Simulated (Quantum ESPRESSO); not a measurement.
## HfN: 7 runs along one coordinate

System: HfN (Fm-3m, 2 atoms in the cell).
Method: Kohn-Sham DFT of a periodic cell, r2SCAN, SG15 PBE 1.2, no spin polarisation (Quantum ESPRESSO 7.5).

The 7 runs differ only in the geometry, by an even scaling of the cell at fixed fractional positions. The structure derives from an entry of the Crystallography Open Database.

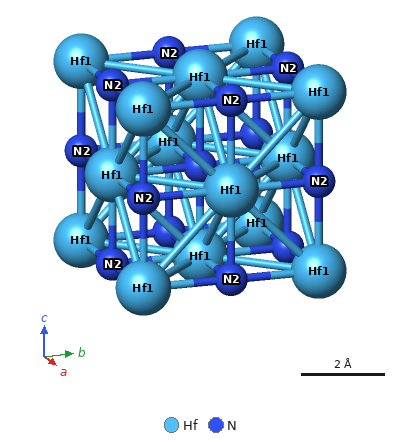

Figure 1. The structure of run 4 (ball-and-stick view of the cell 4 times as large as that of the calculation, set on its symmetry axes, seen slightly off an axis; atoms are numbered from 1 in the order of the input). An atom can appear more than once, as a periodic image.

## Input of run 4
```
&CONTROL
  calculation = 'scf'
  prefix = 'pwscf'
  outdir = './tmp'
  pseudo_dir = './pseudo'
  tstress = .true.
  disk_io = 'nowf'
/
&SYSTEM
  ibrav = 0
  nat = 2
  ntyp = 2
  ecutwfc = 88
  nbnd = 23
  input_dft = 'r2scan'
  occupations = 'smearing'
  smearing = 'fd'
  degauss = 0.00367493
  nosym = .true.
  nr1 = 40
  nr2 = 40
  nr3 = 40
/
&ELECTRONS
  conv_thr = 1d-08
  electron_maxstep = 120
  mixing_beta = 0.5
/
ATOMIC_SPECIES
Hf   178.4900 Hf_ONCV_PBE-1.2.upf
N     14.0070 N_ONCV_PBE-1.2.upf
CELL_PARAMETERS angstrom
   0.0000000000    2.2560000000    2.2560000000
   2.2560000000    0.0000000000    2.2560000000
   2.2560000000    2.2560000000    0.0000000000
ATOMIC_POSITIONS crystal
Hf     0.0000000000    0.0000000000    0.0000000000
N      0.5000000000    0.5000000000    0.5000000000
K_POINTS automatic
6 6 6 0 0 0
```

Command:
```bash
OMP_NUM_THREADS=1 mpirun -n 4 pw.x -nk 4 -in pw.in > pw.out
```

Run 6 differs from it as follows:
```diff
-   0.0000000000    2.2560000000    2.2560000000
-   2.2560000000    0.0000000000    2.2560000000
-   2.2560000000    2.2560000000    0.0000000000
+   0.0000000000    2.2856876150    2.2856876150
+   2.2856876150    0.0000000000    2.2856876150
+   2.2856876150    2.2856876150    0.0000000000
```

## Results, with one run withheld

```csv
run,volume per atom (Å³),"free energy per atom, from the lowest run given (meV)",pressure (GPa)
1,10.793,12.60,11.28
2,11.023,1.52,4.24
3,11.252,0.00,−2.06
4,11.482,7.02,−7.69
5,11.712,21.67,−12.72
6,11.941,?,?
7,12.171,70.65,−21.20
```

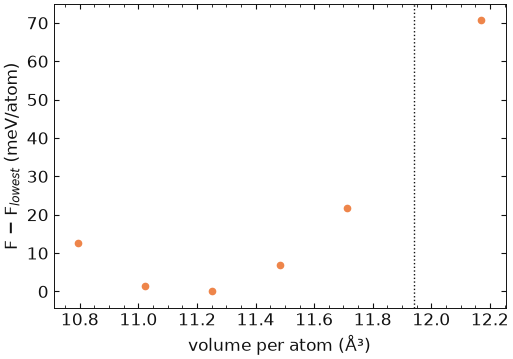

Figure 2. Free energy per atom of the runs given; the dotted line marks run 6.

Estimate the energy of run 6 from the others.

A cubic polynomial in V^(−2/3) (the Birch–Murnaghan form), fitted to the 6 runs given, misses them by at most 0.01 meV per atom. With x = V^(−2/3) − 0.19753 Å⁻², it reads F = 3.2668 − 2962.5 x + 5.8366e+05 x² + 6.8573e+05 x³ (meV per atom). At run 6 it gives 43.06 meV per atom, and the run itself gives 43.12. The slope of the fit gives a pressure −dF/dV of −17.17 GPa there, and the run prints −17.19 GPa. The fit has its minimum at 11.176 Å³ per atom, where V d²F/dV² gives 300 GPa: the bulk modulus at this level, since symmetry fixes the shape and the positions.

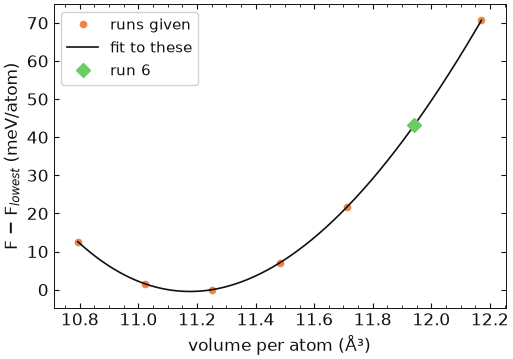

Figure 3. The fit and the withheld run.

## Some lines of the output (run 6)
```
[...]
     total energy              =    -466.25921713 Ry
     total energy              =    -466.26108364 Ry
     total energy              =    -466.35903591 Ry
     total energy              =    -466.35994500 Ry
     total energy              =    -466.35991161 Ry
     total energy              =    -466.35994349 Ry
     total energy              =    -466.35994413 Ry
     total energy              =    -466.35994429 Ry
     total energy              =    -466.35994431 Ry
     the Fermi energy is    26.8729 ev
!    total energy              =    -466.35994431 Ry
     The total energy is F=E-TS. E is the sum of the following terms:
     Computing stress (Cartesian axis) and pressure
          total   stress  (Ry/bohr**3)                   (kbar)     P=     -171.88
```

Notes: Further notes kept with the run: potentials made for another functional. Points of doubt noted for this run: coarse mesh; potentials made for another functional. Spin–orbit coupling is left out, which matters for Hf. The cell holds an odd number of electrons but the run has no spin polarisation.

Time and hardware: 7 timed runs behind this (r2SCAN single point; inputs of 2 atoms) took 53 to 68 s of wall time each (median 61 s), on 4 MPI ranks of Intel Xeon 6975P-C (Granite Rapids). The hosts were shared, so the times are rough.
